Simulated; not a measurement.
Cell and atoms:

```
CELL_PARAMETERS angstrom
5.46797 0.00000 0.00000
0.00000 5.46797 0.00000
0.00000 0.00000 5.46797
ATOMIC_POSITIONS crystal
Si 0.25243 0.25243 0.25243
Si 0.00000 0.50000 0.50000
Si 0.50000 0.50000 0.00000
Si 0.50000 0.00000 0.50000
Si 0.74757 0.25243 0.74757
Si 0.74757 0.74757 0.25243
Si 0.25243 0.74757 0.74757
Ge 0.00000 0.00000 0.00000
```

Characterise the structure given above.

Its composition is Si₇Ge. Space group P-43m (No. 215), lattice primitive cubic. Atoms per cell: 8 (7 Si, 1 Ge). Each Ge has four Si in a tetrahedral arrangement at 2.39 Å. Si takes two kinds of site: 4e with three Si and one Ge in a tetrahedral arrangement (2.36 Å to Si, 2.39 Å to Ge); 3c with four Si in a tetrahedral arrangement at 2.36 Å. The bonds build a three-dimensional framework.

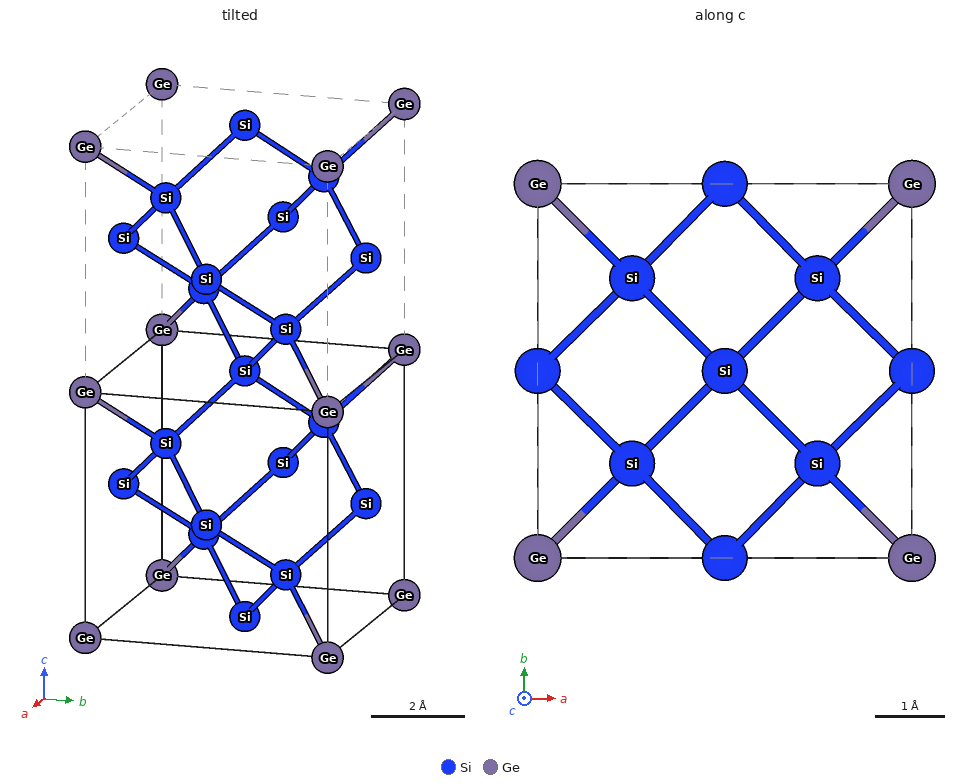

Figure: ball-and-stick view slightly off an axis and along the c axis. The drawing covers 1×1×2 cells, and the solid lines enclose one conventional unit cell.

It derives from a structure listed in the Materials Project. Earlier steps of the study may have refined or changed the cell and positions. It was run through an electronic-structure code as a DFT input.

Run time: a run of the calculation behind this (8 atoms in its input, 2 SCF iterations) needed 29 s of wall time on 2 threads of Arm Neoverse V2, with a peak memory of 0.65 GiB. The command was `dft run input.yaml --threads 2 --pin off --max-ram 5120MiB --backend cpu --events-out ev --progress --plain --runs-dir out`. The host was shared, and the program was a development build.
